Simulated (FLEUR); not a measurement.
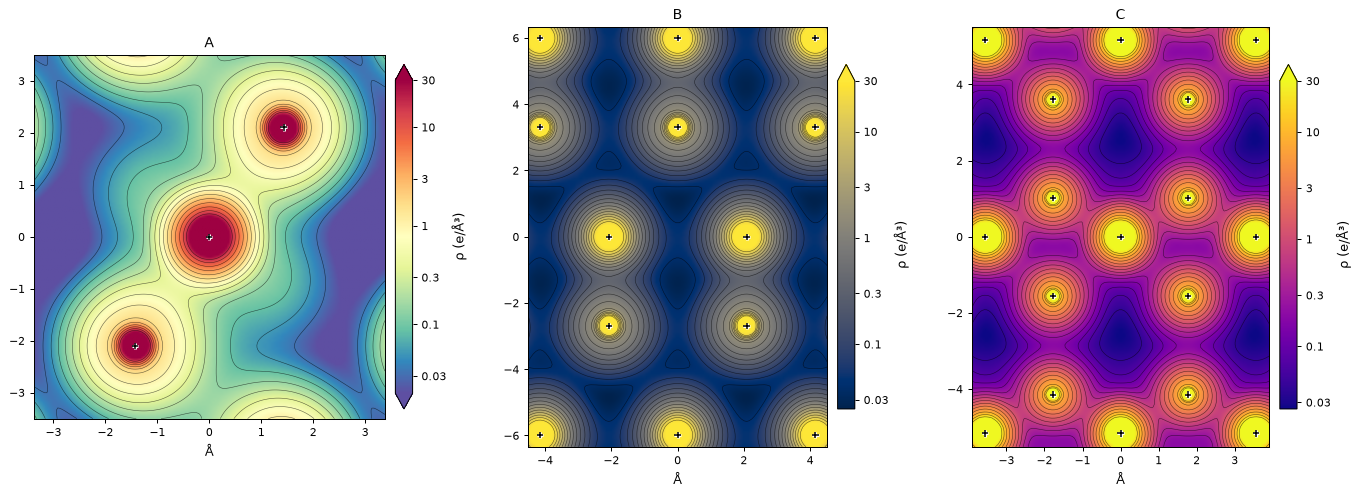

The total electron density of 3 systems, each on a plane through atoms (crosses mark nuclei in the plane).

These are results of FLEUR MaX-R8.1 (later development tree), Kohn-Sham DFT of a periodic cell, PBEsol, all-electron, not measurements.

System 1: PbS, the (001) plane of the conventional cell. Space group Cmcm; a structure from a database of computed crystals, not necessarily the ambient phase.

System 2: HfO2, the (100) plane of the conventional cell. Space group P4₂/nmc; a structure from a database of computed crystals, not necessarily the ambient phase.

```
Hf O
1.0
     3.55802    0.00000    0.00000
     0.00000    3.55802    0.00000
     0.00000    0.00000    5.17186
Hf O
2 4
Direct
  0.00000 0.00000 0.00000
  0.50000 0.50000 0.50000
  0.00000 0.50000 0.19721
  0.50000 0.00000 0.30279
  0.50000 0.00000 0.80279
  0.00000 0.50000 0.69721
```

System 3: HfS2, the (110) plane of the conventional cell. Space group P-3m1; a structure from a database of computed crystals, not necessarily the ambient phase.

```xyz
3
Lattice="3.6397 0.0000 0.0000 -1.8198 3.1520 0.0000 0.0000 0.0000 6.0556" Properties=species:S:1:pos:R:3 pbc="T T T"
Hf    0.0000    0.0000    0.0000
S     0.0000    2.1014    1.4294
S     1.8199    1.0507    4.6261
```

Question: Match each panel to its system.

Answer: Panel A is system 3, HfS2: the plane holds Hf and S. Hf–S (2.54 Å): ρ is about 0.46 e/Å³ halfway. Panel B is system 1, PbS: the plane holds Pb and S. Pb–S (2.69 Å): ρ is about 0.38 e/Å³ halfway. Panel C is system 2, HfO2: the plane holds Hf and O. Hf–O (2.05 Å): ρ is about 0.78 e/Å³ halfway.

Time and hardware: 3 timed runs behind this (PBEsol single point; inputs of 3 to 6 atoms) needed 90 s to 2.6 min of wall time each, on 4 MPI ranks of AMD EPYC 9R45 (Zen 5) or Intel Xeon Platinum 8488C (Sapphire Rapids). Launch command: `inpgen -f crystal.txt -profile fastHighL; mpirun -n 4 fleur_MPI -pe_per_kpt 1`. The hosts were shared with other jobs, which can slow a run.
